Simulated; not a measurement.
Ca: several calculations on one system

**1. Scan**

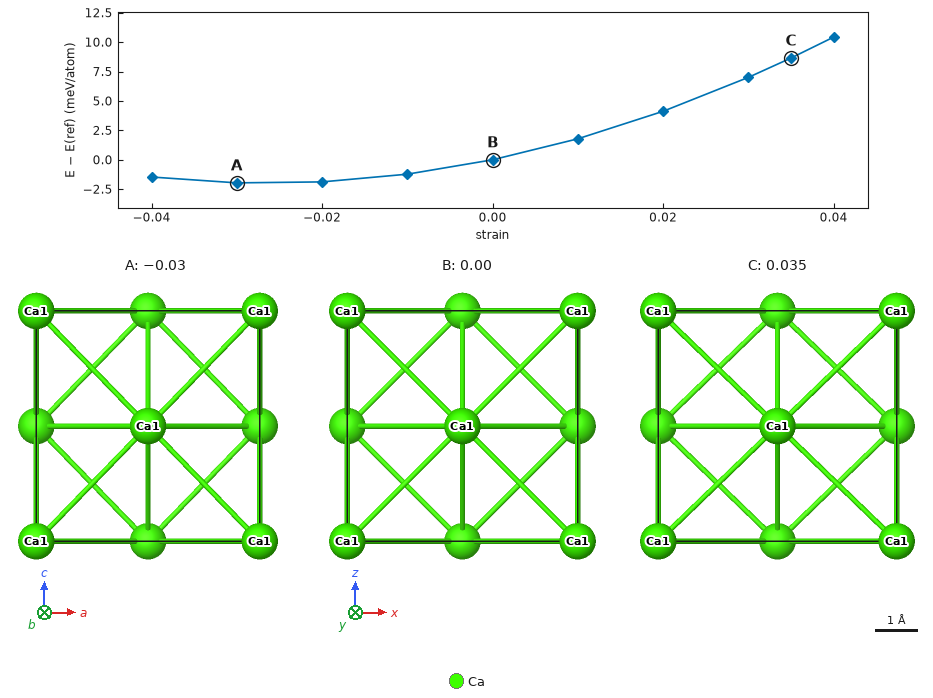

Crystalline Ca (Fm-3m): the cell is strained along x alone, with the atoms kept at their fractional coordinates. x, y and z are the Cartesian axes of the input. The lettered frames are marked on the plot. Style: ball-and-stick. Shown: the conventional cell (4 times the calculation's cell), repeated 1 × 2 × 1 with one cell outlined, along the b axis. Lengths and directions refer to the drawn axes.

The calculation used an electronic-structure code, DFT PBE, scalar-relativistic, plane waves, PAW. Settings: plane-wave cutoff 420 eV; k-point mesh 14 × 14 × 14; occupations gaussian; smearing width 0.15 eV; no spin polarisation. Energies (free energies at the smearing named) are counted from the cell as listed in its source, which wasn't relaxed.

Question: Read off the main features of the energy profile.

Answer: Of the computed points the lowest is at the strain −0.03, −2.0 meV/atom. The end points stand at −1.5 meV/atom (−0.04) and 10.4 meV/atom (0.04). The curvature at zero strain, (1/V) d²E/dε², is about 21 GPa; it is C₁₁ with clamped ions. The distortion takes the space group from Fm-3m to I4/mmm. At the strain −0.04 the cell of the drawing goes a 5.588 → 5.365 Å.

The computed points:

| strain | E − E(ref) (meV/atom) |
| --- | --- |
| −0.040 | −1.5 |
| −0.030 | −2.0 |
| −0.020 | −1.9 |
| −0.010 | −1.2 |
| 0.000 | 0.0 |
| 0.010 | 1.8 |
| 0.020 | 4.1 |
| 0.030 | 7.0 |
| 0.035 | 8.7 |
| 0.040 | 10.4 |

**2. Scan**

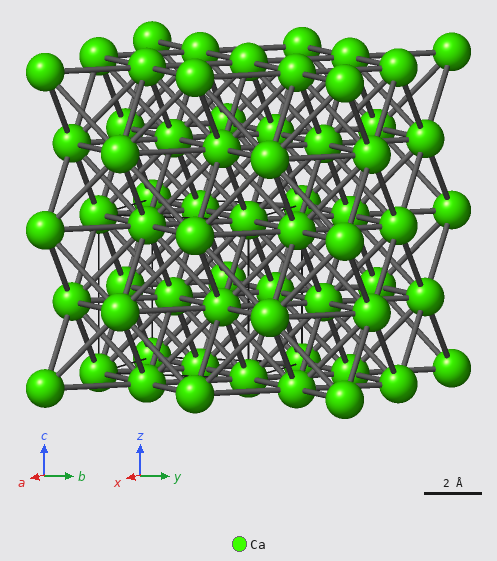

Energy scan for crystalline Ca (Fm-3m), in which the cell is strained equally along x and y and separately along z, with the atoms kept at their fractional coordinates. x, y and z are the Cartesian axes of the input. The picture shows the reference cell. The picture is a ball-and-stick view of the conventional cell (4 times the calculation's cell), repeated 2 × 2 × 2 with one cell outlined, seen slightly off an axis. Lengths and directions refer to the drawn axes.

These are results of DFT PBE, scalar-relativistic, plane waves, PAW, not measurements. (plane-wave cutoff 420 eV; k-point mesh 14 × 14 × 14; occupations gaussian; smearing width 0.15 eV; no spin polarisation). Energies (free energies at the smearing named) are counted from the cell as listed in its source, which wasn't relaxed.

```xyz
1
Lattice="0.0000 2.7942 2.7942 2.7942 0.0000 2.7942 2.7942 2.7942 0.0000" Properties=species:S:1:pos:R:3 pbc="T T T"
Ca    0.0000    0.0000    0.0000
```

**Give the energy at each point on a grid with rows −0.030, −0.015, 0.000, 0.015, 0.030 and columns −0.030, −0.015, 0.000, 0.015, 0.030 (strain along x and y; strain along z).**

Rows: strain along x and y; columns: strain along z; values in meV/atom.

```csv
,−0.030,−0.015,0.000,0.015,0.030
−0.030,5.3,1.8,−0.1,−0.6,0.5
−0.015,−0.7,−2.2,−2.4,−1.1,1.5
0.000,−2.0,−1.6,0.0,2.9,7.0
0.015,1.1,3.2,6.5,11.0,16.6
0.030,8.1,11.9,16.9,22.8,29.8
```

In pairs of (strain along x and y; strain along z): the lowest computed point lies at (−0.015, 0.000) (−2.4 meV/atom), the highest at (0.030, 0.030) (29.8 meV/atom). The valley is tilted: raising the in-plane strain is made harder by raising the strain along z. Over the ranges scanned the energy rises more along the first axis, the in-plane strain. The pressure runs from −1.7 GPa at (0.030, 0.030) to 1.1 GPa at (−0.030, −0.030).

As a map, interpolated between the computed points (dots):

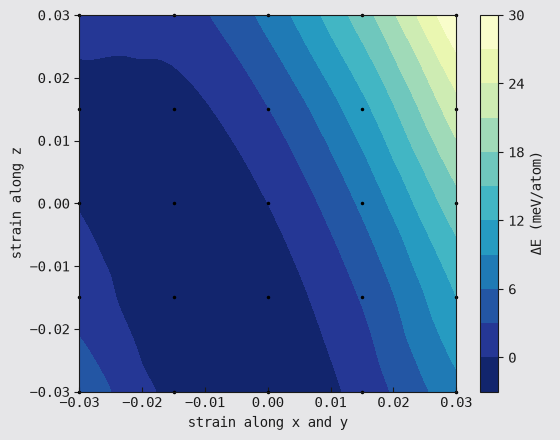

**3. Energy map**

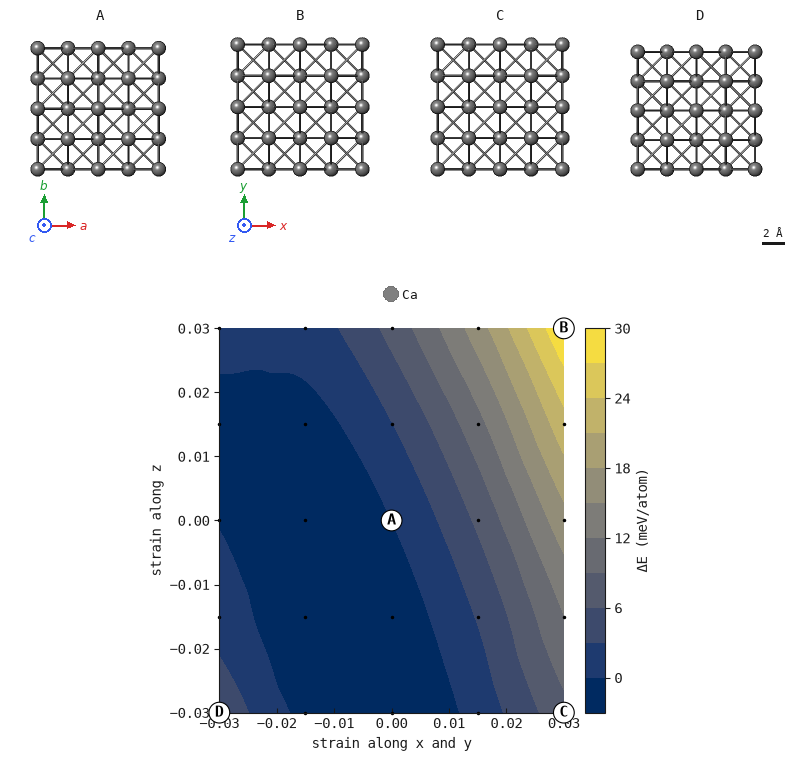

Energy scan for crystalline Ca (Fm-3m), in which the cell is strained equally along x and y and separately along z, with the atoms kept at their fractional coordinates. x, y and z are the Cartesian axes of the input. The map is interpolated between the computed points (dots). The lettered frames are marked on it. Style: ball-and-stick. Shown: the conventional cell (4 times the calculation's cell), repeated 2 × 2 × 2 with one cell outlined, along the c axis. Lengths and directions refer to the drawn axes.

The calculation used DFT PBE, scalar-relativistic, plane waves, PAW. Set-up: plane-wave cutoff 420 eV; k-point mesh 14 × 14 × 14; occupations gaussian; smearing width 0.15 eV; no spin polarisation. Energies (free energies at the smearing named) are counted from the cell as listed in its source, which wasn't relaxed.

What does the map show?

In pairs of (strain along x and y; strain along z): the lowest computed point lies at (−0.015, 0.000) (−2.4 meV/atom), the highest at (0.030, 0.030) (29.8 meV/atom). The valley is tilted: raising the in-plane strain is made harder by raising the strain along z. Over the ranges scanned the energy rises more along the first axis, the in-plane strain. The pressure runs from −1.7 GPa at (0.030, 0.030) to 1.1 GPa at (−0.030, −0.030). The frames lie at A (0.000, 0.000): 0.0 meV/atom, B (0.030, 0.030): 29.8 meV/atom, C (0.030, −0.030): 8.1 meV/atom, D (−0.030, −0.030): 5.3 meV/atom.

Cost: 34 of the runs behind this (PBE single point) took 2.2 to 7.3 s of wall time each (median 4.9 s), on one thread of Arm Neoverse V1. Launch command: `dft run input.yaml --threads 1 --pin off --max-ram 2560MiB --backend cpu --events-out ev --progress --plain --runs-dir out`. The hosts were shared with other jobs. The program was a development build.
